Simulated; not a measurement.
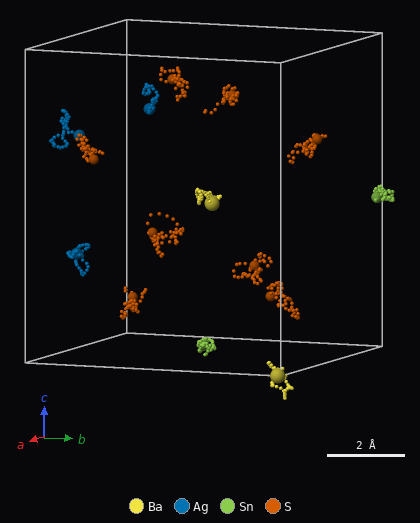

Molecular dynamics of BaAg2SnS4 with an Ag vacancy (15 atoms in the cell), 800 fs long. It starts from the last geometry of an earlier run, with fresh velocities. Dots mark each atom's position at evenly spaced times, in the colour of its element; spheres stand at the starting positions. Seen slightly off an axis in the simulation cell.

Theory: DFT PBE-D3(BJ), scalar-relativistic, plane waves, PAW. Set-up: plane-wave cutoff 420 eV; k-point mesh 1 × 1 × 1; Fermi-Dirac smearing 0.05 eV; low-accuracy preset; Langevin thermostat (NVT); set temperature 1120 K; time step 2 fs; friction 0.02 per fs.

Q: Describe the motion.

A: Root-mean-square distances from the starting positions over the second half, with the common drift of all atoms taken out: Ag 0.62 Å, S 0.59 Å, Ba 0.46 Å, Sn 0.29 Å. Against the typical shortest distance between atoms in the first frame, about 2.4 Å these are wide excursions, but the first-neighbour bonds of the start all hold: the network flexes, or its layers or units shift against each other, without breaking. The mean temperature in the second half is 1129 K (standard deviation 204 K). The potential energy in the second half lies on average 107 meV per atom above the first frame.

Limits of the set-up: the cell has an odd number of electrons but was run without spin polarisation; the program's low-accuracy preset was used; the periodic images lie only 6.8 Å apart, so the values are limited by the cell's size.

Cost: 29 min on 1 thread of Arm Neoverse V1, with other jobs on the host, peak memory 0.55 GiB.
